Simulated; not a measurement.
**Pt: one change and its effect**

System: Pt (1 atom in the cell).
Method of the first run: DFT, LDA, all-electron LAPW, scalar-relativistic, no spin polarisation.

The structure derives from an entry of the Crystallography Open Database. Text and figures count atoms from 1; the logs count them from 0 in places.

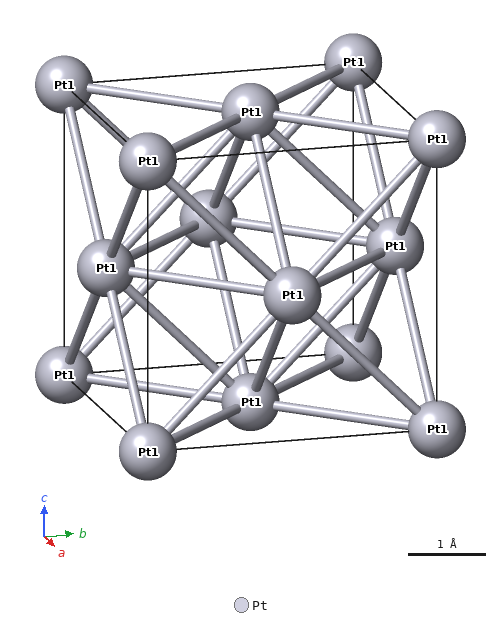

Figure 1. The structure (ball-and-stick view of the cell 4 times as large as that of the calculation, set on its symmetry axes, seen slightly off an axis; atoms are numbered from 1 in the order of the input). An atom can appear more than once, as a periodic image.

Input, the first run:
```yaml
crystal:
  lattice:
    - [0.0, 1.9579, 1.9579]
    - [1.9579, 0.0, 1.9579]
    - [1.9579, 1.9579, 0.0]
  atoms:
    - { symbol: Pt, position: [0.0, 0.0, 0.0] }
kpoints:
  mp_grid: { grid: [18, 18, 18] }
  band_path:
    path:
      - [0.0, 0.0, 0.0]
      - [0.5, 0.0, 0.5]
      - [0.625, 0.25, 0.625]
      - [0.375, 0.375, 0.75]
      - [0.0, 0.0, 0.0]
      - [0.5, 0.5, 0.5]
      - [0.5, 0.25, 0.75]
      - [0.5, 0.0, 0.5]
    npoints: 5
scf:
  occupations: { method: fermi_dirac, width: 0.03 }
hamiltonian:
  xc: lda
  pseudopotentials: { kind: all_electron, lapw: { basis_error: 0.00025 } }
output:
  forces: true
  stress: true
  eigenvalues: true
```

Command:
```bash
dft run input.yaml --threads 1 --pin off --max-ram 2048MiB --backend cpu --events-out ev --progress --plain --runs-dir out
```

Hardware: 1 thread of Arm Neoverse V1, 24 GiB of memory available, shared host.

Output, shortened to warnings, some set-up lines, iterations and results (the first run):
```
Basis set: ecut = 312.13729273753756 eV, 169 PW (Γ), exchange–correlation at level 2
Symmetry: 48 space group operations
k-points: 195 of 5832
Initial density: superposition of atomic densities (chi_scale 0.1, normalization cell)
[...]
SCF iter   1: F=—  HF=-500679.881920 eV  |F-HF|=—  |Δ(HF+E_count)|=         —  Δρ=3.15e-2  dr2=7.48e-2  ethr=1.77e-4  ⟨swp⟩=3.0  Hψ=32201  notcnv=0
SCF iter   2: F=—  HF=-500679.504397 eV  |F-HF|=—  |Δ(HF+E_count)|=   3.78e-1  Δρ=6.89e-3  dr2=5.37e-3  ethr=1.28e-5  ⟨swp⟩=2.0  Hψ=26252  notcnv=0
SCF iter   3: F=—  HF=-500679.479986 eV  |F-HF|=—  |Δ(HF+E_count)|=         —  Δρ=7.21e-3  dr2=5.89e-3  ethr=1.28e-5  ⟨swp⟩=2.0  Hψ=14872  notcnv=0
SCF iter   4: F=—  HF=-500679.477493 eV  |F-HF|=—  |Δ(HF+E_count)|=   2.49e-3  Δρ=4.25e-3  dr2=2.44e-3  ethr=1.28e-5  ⟨swp⟩=2.0  Hψ=14539  notcnv=0
SCF iter   5: F=—  HF=-500679.477256 eV  |F-HF|=—  |Δ(HF+E_count)|=   2.38e-4  Δρ=1.88e-3  dr2=5.67e-4  ethr=5.81e-6  ⟨swp⟩=2.0  Hψ=14189  notcnv=0
SCF iter   6: F=—  HF=-500679.477307 eV  |F-HF|=—  |Δ(HF+E_count)|=   5.08e-5  Δρ=2.93e-4  dr2=1.15e-5  ethr=1.35e-6  ⟨swp⟩=2.0  Hψ=14683  notcnv=0
SCF iter   7: F=—  HF=-500679.477305 eV  |F-HF|=—  |Δ(HF+E_count)|=   1.95e-6  Δρ=6.74e-5  dr2=4.43e-7  ethr=2.75e-8  ⟨swp⟩=2.0  Hψ=14685  notcnv=0
SCF iter   8: F=-500679.477305 eV  HF=-500679.477305 eV  |F-HF|=7.45e-9  |Δ(HF+E_count)|=   4.79e-8  Δρ=1.19e-5  dr2=1.68e-8  ethr=1.05e-9  ⟨swp⟩=2.0  Hψ=14685  notcnv=0
SCF 1 converged in 8 iterations: F = -500679.477305 eV  dr2 = 1.68e-8
NSCF: frozen V_eff on 36 k-points
SCF converged after 8 iterations
Free energy (F): -500679.477305 eV
Harris-Foulkes:  -500679.477305 eV  (|F-HF|=7.45e-9)
Internal energy: -500679.470917 eV  (E = F + TS)
E sigma→0 (E₀):  -500679.474111 eV
Entropy (-TS):   -0.006387 eV (-6.387 meV/atom)
Fermi energy:    28.701791 eV
--- Per-component energies (eV) ---
  E_band       = -3315.193380
  E_kinetic    = 568415.785339
  E_xc         = -9413.851679
  E_electrostatic = -1059681.404577  (all electrons and nuclei)
  E_smearing   = -0.006387  (= −TS)
  E_closure    = 0.000000  (closes the sum)
  E_atoms      = -500671.935187  (free atoms, spherical and without spin; not in F)
  Σ components = -500679.477305   (vs F -500679.477305, Δ=0.00e0)
  Basis errors (estimates in eV, not in F): energy 5.5e-5 per atom: plane waves 4.6e-5 (2.3e-5 summed), levels above the bands 1.3e-287, relativity 4.2e-9, radial functions 9.2e-6, core shells 1.1e-7; eigenvalues (radial functions only) 4.8e-7; not estimated: angular momenta, meshes, grids; target …
--- Forces (eV/Å), atoms counted from 1 ---
  atom   1  Pt    -0.00000000     0.00000000     0.00000000
  max |Σ_I F_I| component: 8.22e-32 eV/Å
--- Stress (GPa, compression-positive) ---
       -5.014343       0.000000       0.000000
        0.000000      -5.014343      -0.000000
        0.000000      -0.000000      -5.014343
  P = ⅓ Tr σ = -5.0143 GPa (-50.143 kbar)
```

The second run used a changed input.

The two runs side by side:

| quantity | the first run | the second run |
| --- | --- | --- |
| outcome | converged | converged |
| free energy per atom (eV) | −500679.4773 | −500818.1490 |
| energy per atom, smearing taken to zero (eV) | −500679.4741 | −500818.1458 |
| pressure (GPa) | −5.01 | 0.42 |
| largest force (eV/Å) | 0.000 | 0.000 |
| SCF iterations | 8 | 8 |
| irreducible k-points | 195 | 195 |
| plane waves at Γ | 169 | 169 |
| wall time (shared host) | 31 s | 30 s |

Which change of the input explains these differences?

The change (lines with − go, lines with + come):
```diff
-  xc: lda
+  xc: pbesol
```

The total energies belong to different methods, so their difference says nothing on which is more stable or more accurate. The pressure goes from −5.01 to 0.42 GPa. The functional changes from LDA to PBEsol. Along LDA, PBEsol, PBE and RPBE the binding weakens and the preferred volume grows, so the same cell is under more pressure with the later ones. The number of SCF iterations is the same.

Output, shortened to warnings, some set-up lines, iterations and results (the second run):
```
Basis set: ecut = 312.2409597659708 eV, 169 PW (Γ), exchange–correlation at level 2
Symmetry: 48 space group operations
k-points: 195 of 5832
Initial density: superposition of atomic densities (chi_scale 0.1, normalization cell)
[...]
SCF iter   1: F=—  HF=-500818.544017 eV  |F-HF|=—  |Δ(HF+E_count)|=         —  Δρ=3.27e-2  dr2=8.17e-2  ethr=1.94e-4  ⟨swp⟩=3.0  Hψ=32142  notcnv=0
SCF iter   2: F=—  HF=-500818.173753 eV  |F-HF|=—  |Δ(HF+E_count)|=   3.70e-1  Δρ=7.98e-3  dr2=7.15e-3  ethr=1.70e-5  ⟨swp⟩=2.0  Hψ=26219  notcnv=0
SCF iter   3: F=—  HF=-500818.151587 eV  |F-HF|=—  |Δ(HF+E_count)|=         —  Δρ=7.87e-3  dr2=7.09e-3  ethr=1.70e-5  ⟨swp⟩=2.0  Hψ=14825  notcnv=0
SCF iter   4: F=—  HF=-500818.149318 eV  |F-HF|=—  |Δ(HF+E_count)|=   2.27e-3  Δρ=4.75e-3  dr2=3.05e-3  ethr=1.69e-5  ⟨swp⟩=2.0  Hψ=14269  notcnv=0
SCF iter   5: F=—  HF=-500818.148972 eV  |F-HF|=—  |Δ(HF+E_count)|=   3.45e-4  Δρ=2.08e-3  dr2=7.00e-4  ethr=7.26e-6  ⟨swp⟩=2.0  Hψ=14243  notcnv=0
SCF iter   6: F=—  HF=-500818.149034 eV  |F-HF|=—  |Δ(HF+E_count)|=   6.18e-5  Δρ=3.32e-4  dr2=1.63e-5  ethr=1.67e-6  ⟨swp⟩=2.0  Hψ=14683  notcnv=0
SCF iter   7: F=—  HF=-500818.149031 eV  |F-HF|=—  |Δ(HF+E_count)|=   2.96e-6  Δρ=7.25e-5  dr2=5.08e-7  ethr=3.88e-8  ⟨swp⟩=2.0  Hψ=14685  notcnv=0
SCF iter   8: F=-500818.149031 eV  HF=-500818.149031 eV  |F-HF|=7.39e-9  |Δ(HF+E_count)|=   2.70e-8  Δρ=1.23e-5  dr2=1.78e-8  ethr=1.21e-9  ⟨swp⟩=2.0  Hψ=14685  notcnv=0
SCF 1 converged in 8 iterations: F = -500818.149031 eV  dr2 = 1.78e-8
NSCF: frozen V_eff on 36 k-points
SCF converged after 8 iterations
Free energy (F): -500818.149031 eV
Harris-Foulkes:  -500818.149031 eV  (|F-HF|=7.39e-9)
Internal energy: -500818.142656 eV  (E = F + TS)
E sigma→0 (E₀):  -500818.145844 eV
Entropy (-TS):   -0.006375 eV (-6.375 meV/atom)
Fermi energy:    28.889807 eV
--- Per-component energies (eV) ---
  E_band       = -3307.345630
  E_kinetic    = 568678.032645
  E_xc         = -9553.627607
  E_electrostatic = -1059942.547694  (all electrons and nuclei)
  E_smearing   = -0.006375  (= −TS)
  E_closure    = 0.000000  (closes the sum)
  E_atoms      = -500811.181748  (free atoms, spherical and without spin; not in F)
  Σ components = -500818.149031   (vs F -500818.149031, Δ=0.00e0)
  Basis errors (estimates in eV, not in F): energy 5.7e-5 per atom: plane waves 4.7e-5 (2.4e-5 summed), levels above the bands 4.2e-287, relativity 1.0e-8, radial functions 1.0e-5, core shells 1.1e-7; eigenvalues (radial functions only) 4.7e-7; not estimated: angular momenta, meshes, grids; target …
--- Forces (eV/Å), atoms counted from 1 ---
  atom   1  Pt     0.00000000     0.00000000    -0.00000000
  max |Σ_I F_I| component: 7.40e-32 eV/Å
--- Stress (GPa, compression-positive) ---
        0.419832       0.000000      -0.000000
        0.000000       0.419832       0.000000
       -0.000000       0.000000       0.419832
  P = ⅓ Tr σ = 0.4198 GPa (4.198 kbar)
```

For both runs: Spin–orbit coupling is left out, which matters for Pt. For the first run: The cell is under a tension of 5.0 GPa at this level, so it is not at its volume of zero pressure.
